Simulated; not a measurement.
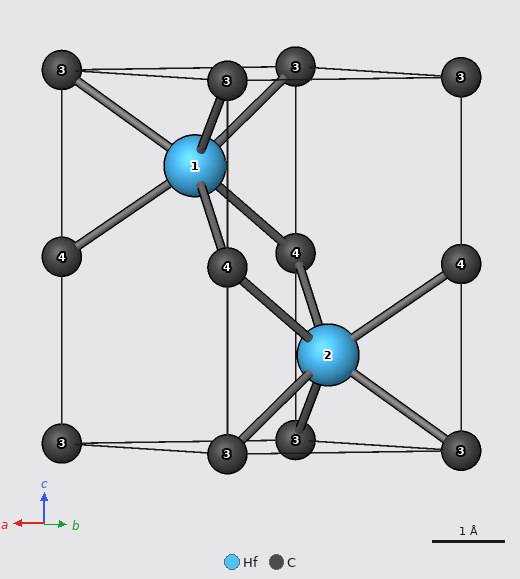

The starting point is a symmetric starting cell of HfC. The picture is a ball-and-stick view of the cell of the calculation, seen from a free direction.

The calculation used an electronic-structure code, DFT r2SCAN, scalar-relativistic, plane waves, PAW. Set-up: plane-wave cutoff 500 eV; k-point mesh 15 × 15 × 8; occupations gaussian; smearing width 0.1 eV; no spin polarisation.

Change: All lengths are scaled by +4.4 % (volume +13.9 %), the atoms keeping their fractional coordinates. No relaxation follows. The starting cell wasn't computed here and needn't be at equilibrium, so the pressure needn't be due to the change alone.

Input
```yaml
crystal:
  lattice:
    - [3.4911555912, 0.0, 0.0]
    - [-1.7455777956, 3.0234294305, 0.0]
    - [0.0, 0.0, 5.433506393]
  atoms:
    - { symbol: Hf, position: [0.66666667, 0.33333333, 0.75] }
    - { symbol: Hf, position: [0.33333333, 0.66666667, 0.25] }
    - { symbol: C, position: [0.0, 0.0, 0.0] }
    - { symbol: C, position: [0.0, 0.0, 0.5] }
basis:
  ecutwfc: 500
kpoints:
  mp_grid: { grid: [15, 15, 8] }
hamiltonian:
  xc: r2scan
scf:
  occupations: { method: gaussian, width: 0.1 }
output:
  forces: true
  stress: true
  eigenvalues: true
```

Command:
```bash
dft run input.yaml --threads 1 --pin off --max-ram 1331MiB --backend cpu --events-out ev --progress --plain --runs-dir out
```

What is the effect?

Among the bonded contacts that change: C–Hf 2.327 → 2.431 Å. The space group stays P6_3/mmc (No. 194). The pressure is −26.0 GPa (not all of it need come from the change, since the unchanged cell can be under pressure at this level too). The principal stresses (compression positive) are −22.7 GPa along c and −27.6 GPa across it. All forces vanish by symmetry.

Drawn alike, the variant:

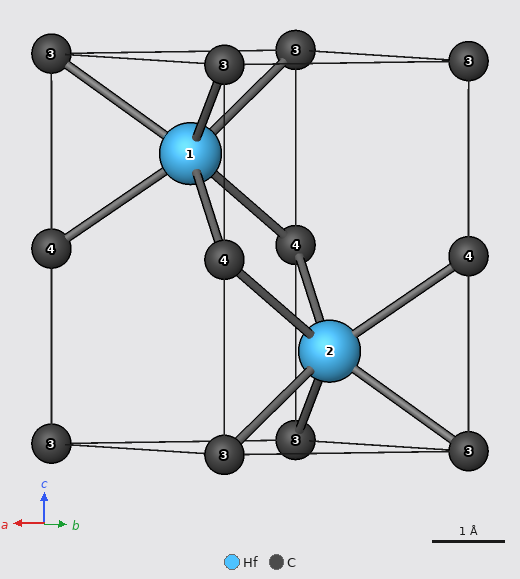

Time and hardware: the r2SCAN single point behind this (4 atoms in its input) took 55 s (wall time) on one thread (processor not recorded). The program was a development build.
